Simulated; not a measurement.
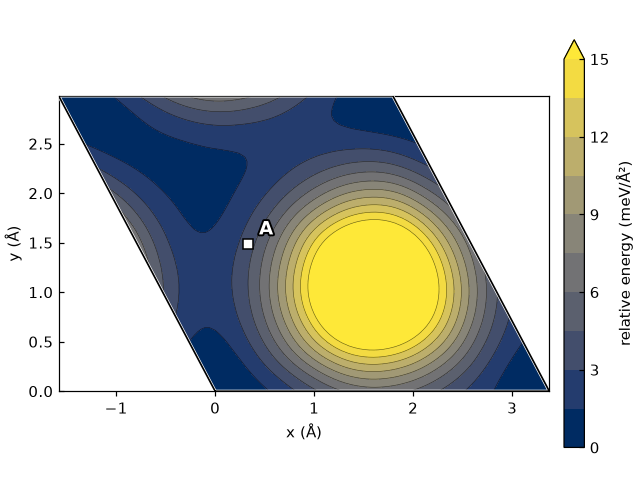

Sn (I4/mmm, No. 139; 4 atoms in the cell). 
- Gamma surface: rigid slide across a plane, one fault a cell; the plane is (0 1 1) of the conventional cell.
- Places are given modulo a cell vector. The map is drawn in real space over the plane of the slide.
- Nothing is relaxed (rigid halves, spacing across the cut fixed).
- The grid has 6 × 6 points; 21 points were computed and 15 follow by symmetry.
- Energies are in meV/Å², from the lowest grid point.
- Method: DFT PBE, scalar-relativistic, plane waves, PAW. Settings: cutoff 420 eV, k-mesh 15×15×4 in the order of the run's cell vectors, gaussian smearing 0.15 eV, no spin polarisation.

In the figure: filled contours, the outline of one cell of the plane, one colour for all values above the top of the scale, the point A. Between grid points the surface is interpolated.

Is A at rest? If not, where is it pushed?

Answer. A, at (2/6, 3/6) of the cell vectors, is not a stationary point. The computed force is 0.1 eV/Å in the plane, pointing left in the picture (components −0.10 and 0.03 eV/Å, for the cell of 10.07 Å², or 10 meV/Å² for each Å).

The run behind this (4 atoms in its input) took 24 min of wall time on 2 threads of Arm Neoverse N1. The command was `dft run input.yaml --threads 2 --pin off --max-ram 4096MiB --backend cpu --events-out ev --progress --plain --runs-dir out`. The host was shared with other jobs. The program was a development build.
